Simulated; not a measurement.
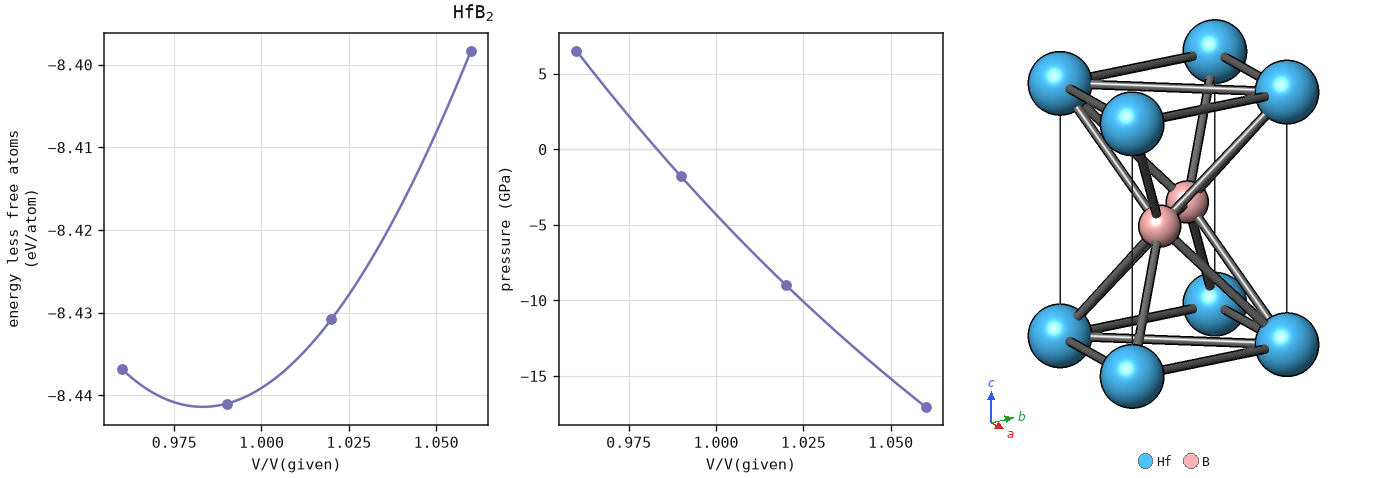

**Figure.** Energy less free atoms and pressure against V/V(given) for HfB₂, space group P6/mmm (No. 191). The conventional cell is drawn beside the plot.

V(given) is 9.90 Å³/atom.

The energy less free atoms is −8.4368 eV/atom at V/V(given) 0.96 and −8.3983 eV/atom at 1.06; the lowest computed point is at V/V(given) 0.99 (−8.4410 eV/atom), and no other minimum shows. The pressure falls from 6.5 GPa at V/V(given) 0.96 to −17.0 GPa at 1.06, and changes sign near 0.98.

Method: periodic Kohn-Sham DFT of a crystal at fixed atoms, scaled to the stated factor times the given cell; pressure positive in compression, energy less spherical unpolarised free atoms. Level: PBEsol.

- method: all-electron LAPW
- relativity: scalar
- k mesh: 13×13×11
- occupations: Fermi–Dirac
- smearing width: 0.05 eV
- basis error target: 0.5 (meV/atom)
- nucleus: Gaussian

Cell as given: a = 3.140 Å, b = 3.140 Å, c = 3.480 Å, α = 90.00°, β = 90.00°, γ = 120.00°; 3 atoms.

Limits of the calculation: no spin-orbit coupling on heavy atoms; shape and atomic fractions are frozen while scaling, which makes layered, chain and framework solids too stiff.

Run times: 4 timed runs behind this (inputs of 3 atoms) took 45 to 48 s of wall time each, on one thread of Arm Neoverse V1. Launch command: `dft run input.yaml --threads 1 --pin off --max-ram 6144MiB --backend cpu --events-out ev --progress --plain --runs-dir out`. The hosts were shared with other jobs. The program was a development build.
